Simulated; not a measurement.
```
H La
1.0
     3.92725    0.00000    0.00000
     0.00000    3.92725    0.00000
     0.00000    0.00000    5.60306
H La
6 2
Cartesian
  0.0000 1.9636 1.4008
  1.9636 0.0000 4.2023
  1.9636 0.0000 1.4008
  0.0000 1.9636 4.2023
  0.0000 0.0000 2.8015
  1.9636 1.9636 0.0000
  0.0000 0.0000 0.0000
  1.9636 1.9636 2.8015
```

Space group I4/mmm; a cell that goes back to a database of computed crystals (as listed there, or changed since), not necessarily the ambient phase; started from the LaH3 prototype, which need not be the ambient phase.

Computed with DFT PBE, spin-orbit coupling, plane waves, PAW.

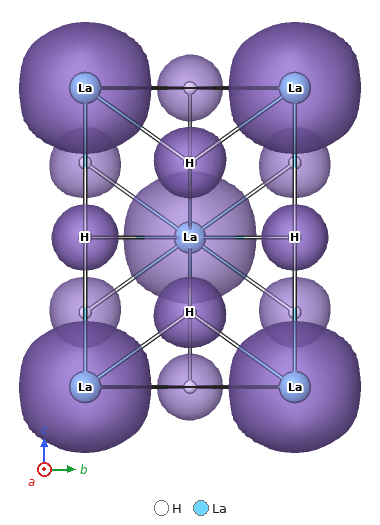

LaH3. Isosurface of the valence pseudo-density at 0.3 e/Å³ (purple), seen along the a axis. Sticks mark near contacts.

The density is the valence pseudo-density of a PAW calculation; it isn't the true density close to the nuclei.

Question: What does this surface tell about the bonding?

Answer: At this value the density breaks into separate islands; it holds about 65 % of the electrons treated as valence (semicore included). It bridges none of the near contacts. It is pinched off along the sampled La–H (2.41 Å) and La–H (2.78 Å) contacts. On the grid the lowest density along these lines, outside the cores, is 0.23 e/Å³ (La–H, 2.41 Å) and 0.12 e/Å³ (La–H, 2.78 Å).

The run behind this (4 atoms in its input, 2 SCF iterations) needed 61 s of wall time on 4 threads of Arm Neoverse V2, with a peak memory of 1.2 GiB. The command was `dft run input.yaml --threads 4 --pin off --max-ram 7168MiB --backend cpu --events-out ev --progress --plain --runs-dir out`. The host was shared with other jobs. The program was a development build.
